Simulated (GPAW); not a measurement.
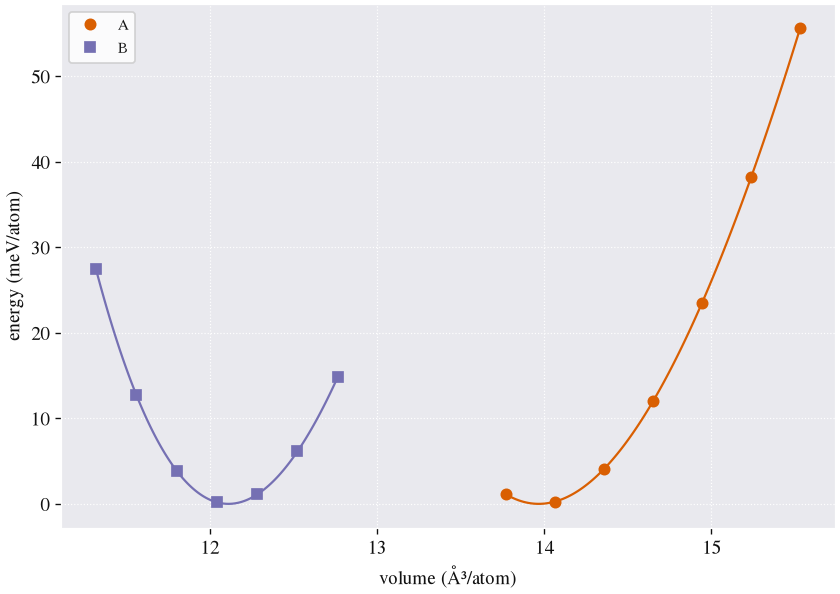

The figure compares two calculations of the energy against volume, each curve from its own zero. The first is for Cu₃Sn, space group Fm-3m (No. 225).

The cell holds 4 atoms.

How it was computed, with GPAW 26.7.0: PAW DFT in plane waves, on a grid or in atomic orbitals, no spin polarisation; energies at scaled volumes of the given cell, shape and fractions fixed, counted from the fit's minimum, third-order Birch-Murnaghan fit. Level: PBEsol.

k mesh 8×8×8; occupations Fermi–Dirac; smearing width 0.05 eV; potentials PAW data sets made by gpaw setup for the functional; wave cutoff 600 eV; program settings basis pw.

In the second, Sn is replaced by Al on all its sites, which gives AlCu₃ in the same structure.

**Which of A and B is the second calculation, and what did the change do?**

B. The equilibrium volume falls from 13.97 to 12.11 Å³/atom (−13 %) and the bulk modulus rises from 127 to 149 GPa (+17 %).

V0 and the bulk modulus come from third-order Birch–Murnaghan fits.

Timing: of two timed runs behind this (PBEsol equation of state; inputs of 4 atoms), the shorter took 4.1 min of wall time and the longer 7 min, on one thread of Arm Neoverse V1 or Arm Neoverse V2. The hosts were shared with other jobs, which can slow a run.
